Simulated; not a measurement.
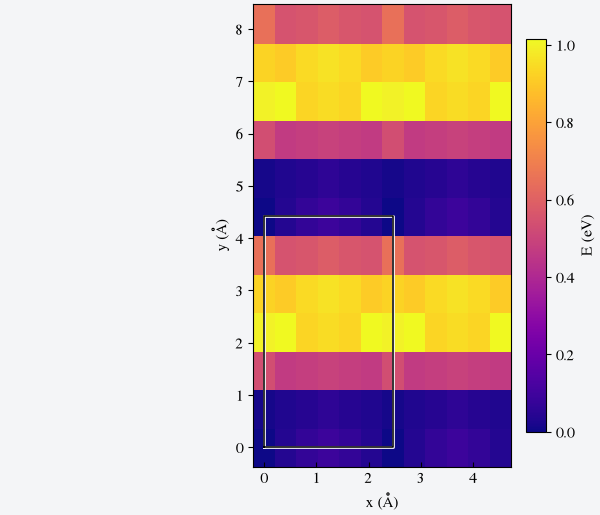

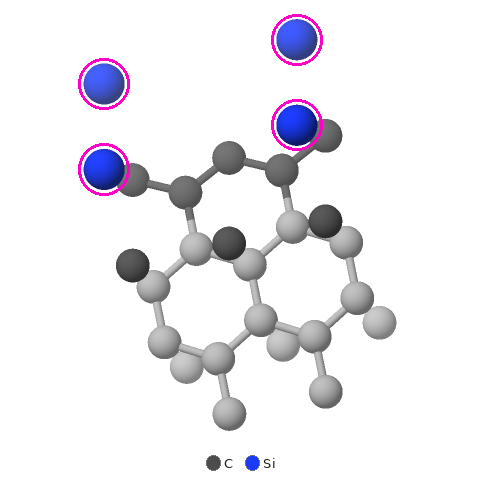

Energy landscape of Si on a C(10−1) slab cut from the C2/m phase, its upper half relaxed before the scan (16 atoms of substrate and one adsorbate in a 2 × 1 cell). 
- Si is moved over the surface cell at a fixed height above a rigid substrate; the origin of the map has the adsorbate above C15; the height is held at 2.80 Å.
- Places are given modulo a cell vector. The map is drawn in real space over the plane of the surface.
- The scan uses a 6 × 6 grid; 24 points were computed and 12 follow by symmetry.
- Places are given in fractions of the 1 × 1 surface cell.
- All energies are given in eV relative to the lowest grid point.
- Energies and slopes of some neighbouring points disagree (a jump in structure or state, or too coarse a mesh). The magnetic moment jumps between some neighbouring points. At a fixed height the lowest place need not be the adsorption site.
- The calculation used DFT PBE+D3(BJ), scalar-relativistic, plane waves, PAW. Settings: cutoff 420 eV, k-mesh 6×6×1, gaussian smearing 0.05 eV, spin-polarised.

In the figure: one coloured cell a grid point, the outline of one cell of the 2 × 2 shown. The second picture is the structure at the lowest point; rings mark the moved atoms.

Question: Where are the lowest and the highest points?

Answer: The lowest grid point is at the top site over a surface C atom, (0/6, 0/6) of the cell vectors. The highest grid point, (1/6, 3/6) of the cell vectors [nearest 2 C at 3.59 Å], lies 1.02 eV above the lowest. At the lowest point the adsorbate has 1 C at 2.80 Å as nearest neighbours, at the highest 2 C at 3.59 Å.

Time for the 24 points that were run: 59 min on 2 threads of Arm Neoverse V1 (shared host).

PAW datasets: the set soft_1.
